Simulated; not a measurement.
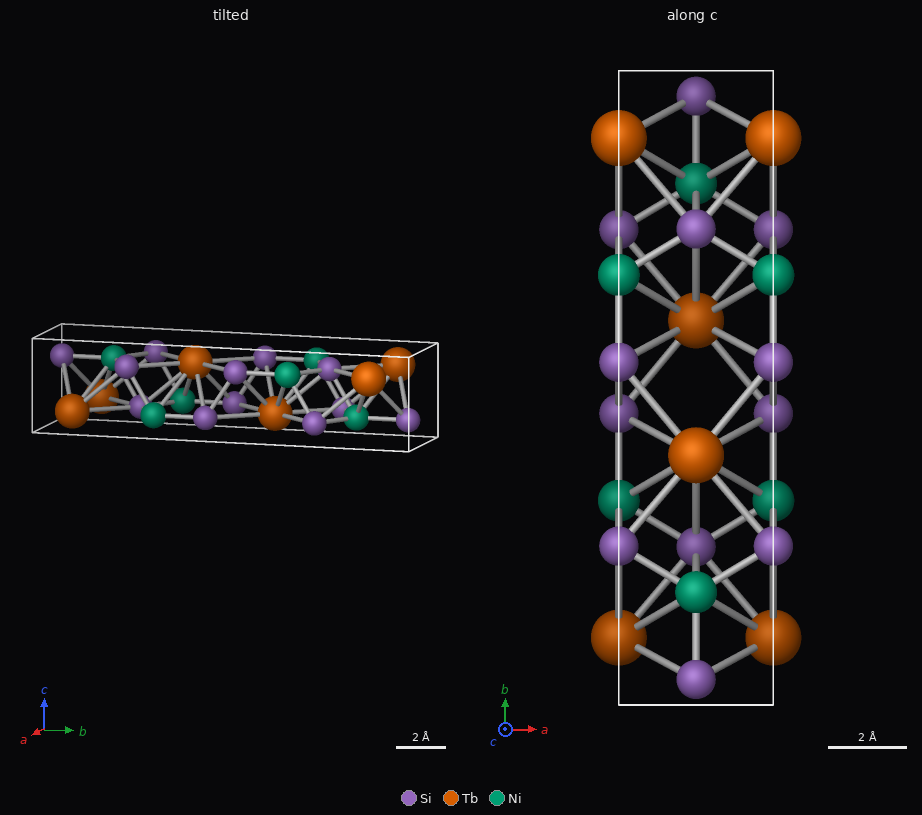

Drawn in the ball-and-stick manner and seen slightly off an axis and along the c axis. The conventional unit cell is drawn as a box.

Size of the cell: a = 4.00 Å, b = 16.40 Å, c = 3.96 Å, α = 90.00°, β = 90.00°, γ = 90.00°.

Contacts drawn as bonds: Ni–Si up to 2.87 Å, Ni–Tb up to 3.47 Å, Si–Si up to 2.58 Å, Si–Tb up to 3.84 Å (cut-off distances).

**Find the formula by counting the atoms in the cell.**

TbSi2Ni. The cell holds 4 Tb, 8 Si, 4 Ni, counting shared atoms by their share.

**To which lattice type does it belong?**

Base-centred orthorhombic.

**In how many dimensions do the bonds extend?**

The bonds build a three-dimensional framework.

The structure was taken from a structure as deposited in the Crystallography Open Database. Earlier steps of the study, as a rule a relaxation of our own, may have changed the cell and positions, so they can lie some per cent off the listed ones. It was run through an electronic-structure code as a DFT input.

Time and hardware: the run behind this (8 atoms in its input) took 6.9 min of wall time on 2 threads of Intel Xeon 6975P-C (Granite Rapids), with a peak memory of 1.2 GiB. The host was shared, and the program was a development build.
